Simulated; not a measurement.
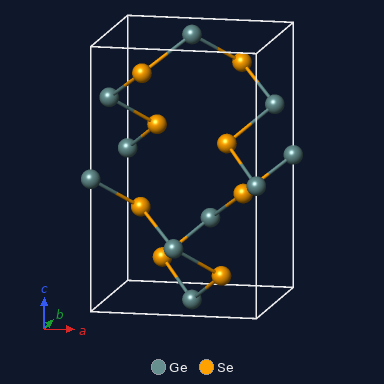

System: GeSe₂, space group I-42d (No. 122). The picture shows the conventional cell.

Structure:
```xyz
6
Lattice="-3.0350 3.0350 4.8247 3.0350 -3.0350 4.8247 3.0350 3.0350 -4.8247" Properties=species:S:1:pos:R:3 pbc="T T T"
Ge    0.0000    0.0000    4.8247
Ge    3.0350    0.0000    2.4124
Se    1.4177   -1.5173    6.0311
Se    1.5177    1.6173   -1.2064
Se    1.6173    4.5523    1.2064
Se    1.5173    1.4177    3.6183
```

Calculation: plane-wave density functional theory, PAW datasets, Gaussian smearing 0.05 eV: equation of state, the given cell scaled in volume with shape and atoms relaxed at each volume (as far as symmetry leaves them free). Level: PBE, no spin polarisation.

PAW set soft_2; wave cutoff 420 eV; k mesh 8×8×8; symmetry use detected.

V(given) is 29.63 Å³/atom.

Predict the energy above the given cell and pressure against V/V(given). The V/V(given) takes the values 0.96, 0.98, 1.00, 1.02, 1.04.

The energy above the given cell is 2.21 meV/atom at V/V(given) 0.96 and 1.92 meV/atom at 1.04; the lowest computed point is at V/V(given) 1.00 (0.00 meV/atom). The pressure falls from 0.614 GPa at V/V(given) 0.96 to −0.519 GPa at 1.04, and changes sign near 1.00.

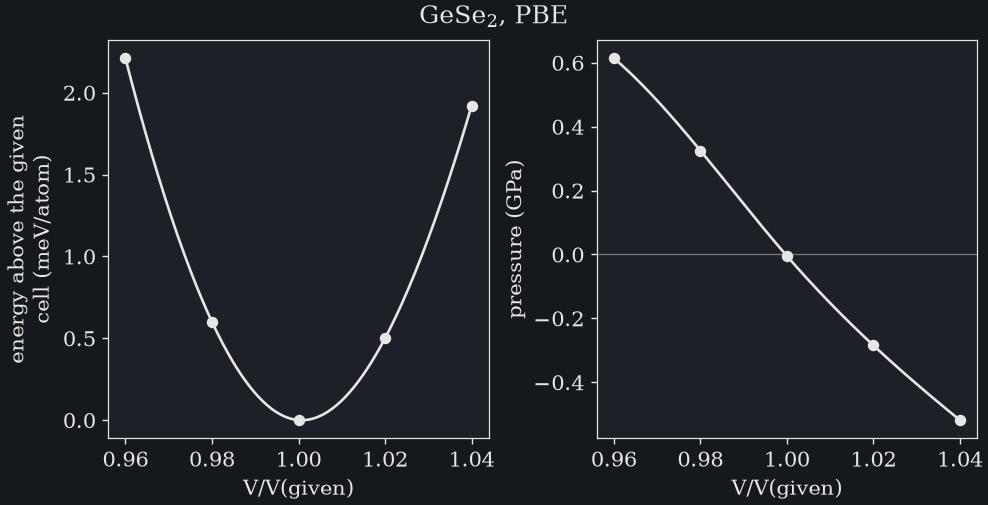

Caveats: no fit given, since scatter or the place of the minimum failed its tests.

Wall times with 6 atoms in the input, where recorded: PBE fixed-volume relaxation (4 runs), 60 s to 1.8 min each; PBE single point, 2.3 min. They ran on 4 threads of Arm Neoverse V2. Launch command: `dft run input.yaml --threads 4 --pin off --max-ram 7168MiB --backend cpu --events-out ev --progress --plain --runs-dir out`. The times give a sense of scale, and aren't a controlled comparison. The hosts were shared with other jobs. The program was a development build.
